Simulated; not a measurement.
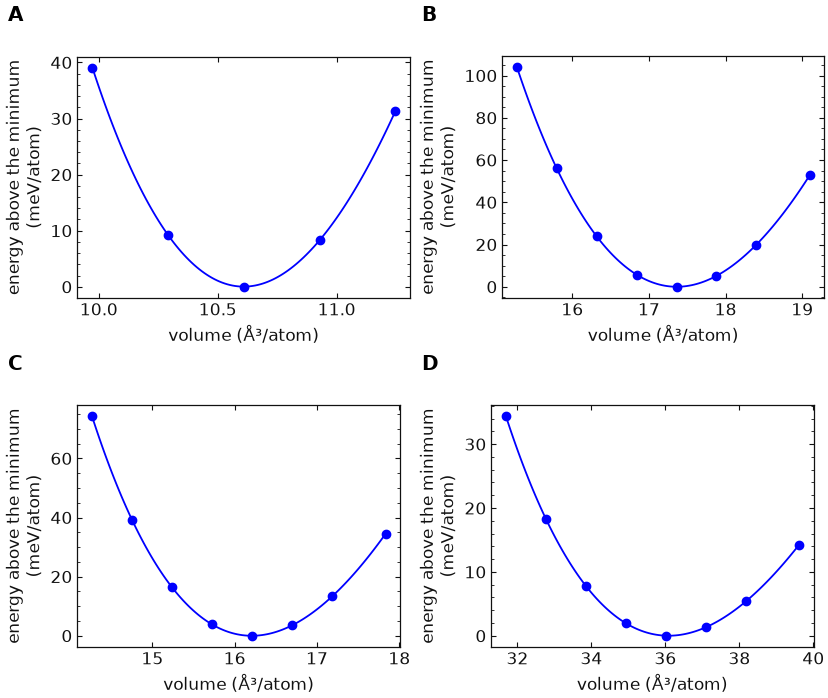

Each panel shows the energy above the minimum against volume for one of these solids: Al, Im-3m (No. 229); IrO₂, P4_2/mnm (No. 136); KBr, Fm-3m (No. 225); Ti, Fm-3m (No. 225).

How it was computed, with an electronic-structure code: third-order Birch-Murnaghan fit to density functional energies at scaled volumes of the given relaxed cell, shape and atoms relaxed at each volume (as far as symmetry leaves them free); energies count from the fitted minimum; plane waves with PAW datasets, Γ-centred k mesh. Level: r2SCAN, no spin polarisation.

Match the panels to the solids.

A is IrO₂ (energy above the minimum from 0.0 meV/atom to 39.0 meV/atom, V0 10.61 Å³/atom, B0 292 GPa); B is Ti (energy above the minimum from 0.0 meV/atom to 104.0 meV/atom, V0 17.36 Å³/atom, B0 112 GPa); C is Al (energy above the minimum from 0.0 meV/atom to 74.3 meV/atom, V0 16.21 Å³/atom, B0 80.9 GPa); D is KBr (energy above the minimum from 0.0 meV/atom to 34.4 meV/atom, V0 36.09 Å³/atom, B0 15.9 GPa).

For IrO₂, limits of the calculation: no spin polarisation, a magnetic state may lie lower.

Cost: 29 of the runs behind this needed 1.7 to 85 s of wall time each (median 3.6 s), on 1 to 2 threads of various Arm Neoverse and Intel Xeon processors. The hosts were shared with other jobs. The program was a development build.
